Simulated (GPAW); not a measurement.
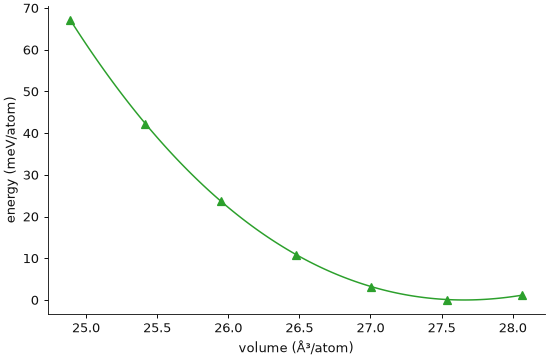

The figure shows the energy against volume for LuTe, space group Fm-3m (No. 225).

The given structure:
```
Lu Te
1.0
     0.00000    2.98050    2.98050
     2.98050    0.00000    2.98050
     2.98050    2.98050    0.00000
Lu Te
1 1
Direct
  0.00000 0.00000 0.00000
  0.50000 0.50000 0.50000
```

Computed with GPAW 26.7.0: PAW DFT in plane waves, on a grid or in atomic orbitals, no spin polarisation; energies at scaled volumes of the given cell, shape and fractions fixed, counted from the fit's minimum, third-order Birch-Murnaghan fit. Level: PBE.

- k mesh: 8×8×8
- occupations: Fermi–Dirac
- smearing width: 0.05 eV
- potentials: GPAW PAW data sets (gpaw data 1.2.1)
- wave cutoff: 800 eV
- program settings: basis pw

This calculation gives: equilibrium volume 27.66 Å³/atom and bulk modulus 63.6 GPa.

Now Lu is replaced by Pb on all its sites, which gives TePb in the same structure. The second calculation uses wave cutoff 600 eV and k mesh 7×7×7. What happens?

The equilibrium volume rises from 27.66 to 35.21 Å³/atom (+27 %) and the bulk modulus falls from 63.6 to 38.7 GPa (−39 %).

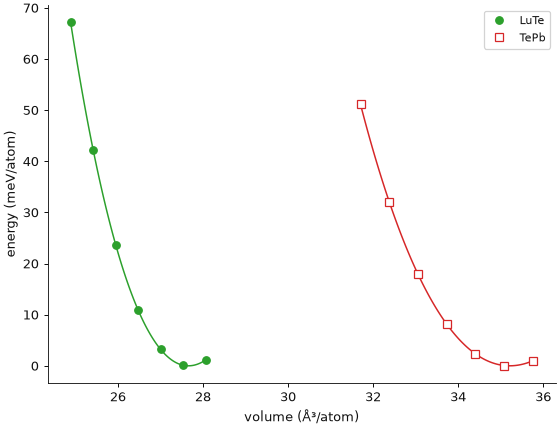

The two results together.

For LuTe, limits of the calculation: compensation charges of f shells cut short.

For TePb, limits of the calculation: spin-orbit coupling left out, heavy elements.

V0 and the bulk modulus come from third-order Birch–Murnaghan fits.

Cost: of two timed runs behind this (PBE equation of state; inputs of 2 atoms), the shorter needed 95 s of wall time and the longer 4 min, on one thread of Arm Neoverse V2 or Intel Xeon Platinum 8488C (Sapphire Rapids). The hosts were shared, so the times are rough.
